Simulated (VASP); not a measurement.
## Energy of TiNb along an even scaling of the cell

System: TiNb (Cmmm, 2 atoms in the cell).
Method: Kohn-Sham DFT of a periodic cell, PBE, VASP PAW PBE potentials, recommended, no spin polarisation (VASP 6.6.1).

The 7 runs differ only in the geometry, by an even scaling of the cell at fixed fractional positions. The structure derives from a Materials Project entry.

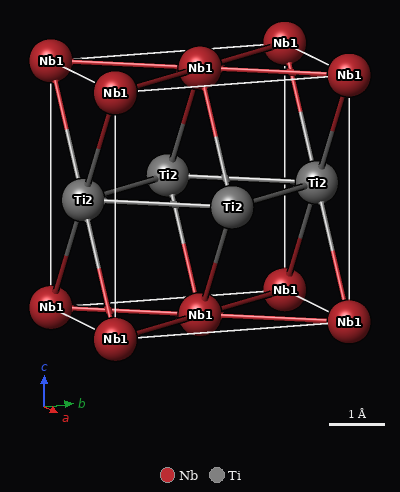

Figure 1. The structure of run 4 (ball-and-stick view of the cell 2 times as large as that of the calculation, set on its symmetry axes, seen slightly off an axis; atoms are numbered from 1 in the order of the input).

**INCAR of run 4**
```
ALGO = Normal
EDIFF = 1E-7
ENCUT = 520
GGA = PE
ISIF = 2
ISMEAR = -1
LASPH = True
LCHARG = False
LREAL = False
LWAVE = False
NBANDS = 20
NELM = 60
PREC = Accurate
SIGMA = 0.05
```

**KPOINTS of run 4**
```
k-points
0
Gamma
  10 10 6
```

**POSCAR of run 4**
```
TiNb
1.0
    1.6410044300     -2.3180454500      0.0000000000
    1.6410044300      2.3180454500      0.0000000000
    0.0000000000      0.0000000000      4.6459459700
Nb Ti
1 1
Direct
    0.0000000000      0.0000000000      0.0000000000
    0.5000000000      0.5000000000      0.5000000000
```

Command:
```bash
cat potpaw_PBE.64/Nb_sv/POTCAR potpaw_PBE.64/Ti_sv/POTCAR > POTCAR
mpirun -np 1 vasp_std > vasp.out
```

Lattice vectors (Å) and fractional positions of run 4:
```
   1.641004   -2.318045    0.000000
   1.641004    2.318045    0.000000
   0.000000    0.000000    4.645946
Nb  0.000000  0.000000  0.000000
Ti  0.500000  0.500000  0.500000
```

Run 2 has the same physical settings and fractional positions; its lattice vectors (Å) are:
```
   1.618826   -2.286717    0.000000
   1.618826    2.286717    0.000000
   0.000000    0.000000    4.583155
```

**Results, with one run withheld**

| run | volume per atom (Å³) | free energy per atom, from the lowest run given (meV) | pressure (GPa) |
| --- | --- | --- | --- |
| 1 | 16.612 | 23.94 | 8.32 |
| 2 | 16.966 | ? | ? |
| 3 | 17.319 | 1.32 | 1.92 |
| 4 | 17.673 | 0.00 | −0.87 |
| 5 | 18.026 | 4.56 | −3.42 |
| 6 | 18.380 | 14.51 | −5.74 |
| 7 | 18.733 | 29.37 | −7.87 |

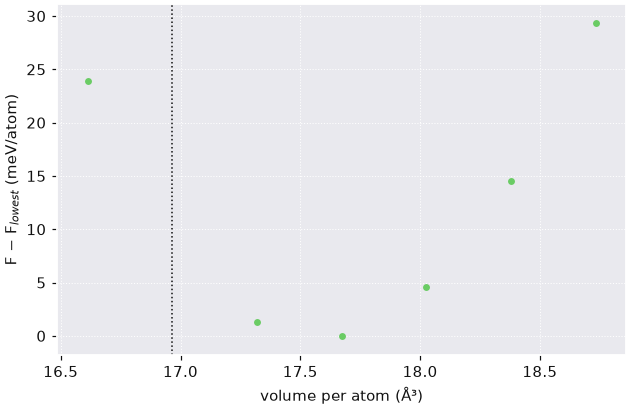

Figure 2. Free energy per atom of the runs given; the dotted line marks run 2.

What should run 2 give?

A cubic polynomial in V^(−2/3) (the Birch–Murnaghan form), fitted to the 6 runs given, misses them by at most 0.01 meV per atom. With x = V^(−2/3) − 0.14686 Å⁻², it reads F = 0.66983 − 1683.5 x + 7.7141e+05 x² − 1.3363e+06 x³ (meV per atom). At run 2 it gives 9.09 meV per atom, and the run itself gives 9.11. The slope of the fit gives a pressure −dF/dV of 5.07 GPa there, and the run prints 4.98 GPa. The two needn't agree exactly: the fit is approximate, and the printed stress carries an error of its own. The fit has its minimum at 17.571 Å³ per atom, where V d²F/dV² gives 136 GPa. Cell shape and fractional positions are held, so this is the stiffness under even scaling; the relaxed bulk modulus wasn't computed.

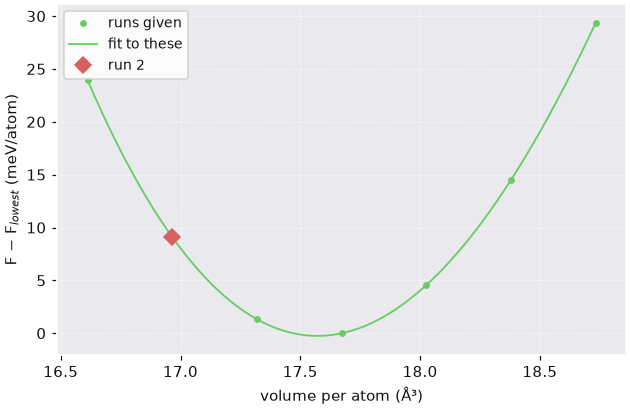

Figure 3. The fit and the withheld run.

**OSZICAR and lines of OUTCAR (run 2)**
```
N       E                     dE             d eps       ncg     rms          rms(c)
DAV:   1     0.292992933968E+03    0.29299E+03   -0.13200E+04  4960   0.144E+03
DAV:   2     0.703950353752E+01   -0.28595E+03   -0.27916E+03  5112   0.482E+02
DAV:   3    -0.183413642929E+02   -0.25381E+02   -0.24488E+02  9332   0.120E+02
DAV:   4    -0.196072381591E+02   -0.12659E+01   -0.12578E+01  5836   0.234E+01
DAV:   5    -0.196725159807E+02   -0.65278E-01   -0.65222E-01  7908   0.494E+00    0.120E+01
DAV:   6    -0.199045818098E+02   -0.23207E+00   -0.27788E+01  5660   0.400E+01    0.105E+01
DAV:   7    -0.181288203791E+02    0.17758E+01   -0.20221E+01  6188   0.210E+01    0.394E+00
DAV:   8    -0.179479565458E+02    0.18086E+00   -0.13818E+00  5640   0.860E+00    0.126E+00
DAV:   9    -0.179647429718E+02   -0.16786E-01   -0.12298E-01  7356   0.259E+00    0.668E-01
DAV:  10    -0.179681345165E+02   -0.33915E-02   -0.11106E-02  6088   0.964E-01    0.118E-01
DAV:  11    -0.179677954604E+02    0.33906E-03   -0.16806E-03  7792   0.410E-01    0.145E-01
DAV:  12    -0.179677753061E+02    0.20154E-04   -0.12754E-04  5632   0.949E-02    0.808E-02
DAV:  13    -0.179677569401E+02    0.18366E-04   -0.67481E-05  5504   0.711E-02    0.208E-02
DAV:  14    -0.179677565333E+02    0.40686E-06   -0.12301E-05  6596   0.283E-02    0.378E-03
DAV:  15    -0.179677561366E+02    0.39670E-06   -0.47859E-07  6324   0.698E-03    0.224E-03
DAV:  16    -0.179677561875E+02   -0.50959E-07   -0.15548E-07  3544   0.294E-03
   1 F= -.17967756E+02 E0= -.17953756E+02  d E =-.279994E-01
[... from OUTCAR:]
  free energy    TOTEN  =       -17.96775619 eV
  energy without entropy =      -17.93975679  energy(sigma->0) =      -17.95375649
 E-fermi :  10.1916     XC(G=0): -12.2188     alpha+bet :-18.5015
  free  energy   TOTEN  =       -17.9677561875 eV
  energy  without entropy=      -17.9397567911  energy(sigma->0) =      -17.95375649
```

Wall times with 2 atoms in the input: PBE single point, 51 s; PBE equation of state (6 runs), 52 to 54 s each. They ran on one MPI rank of AMD EPYC 9R45 (Zen 5). This isn't a like-for-like benchmark. The hosts were shared with other jobs, which can slow a run.
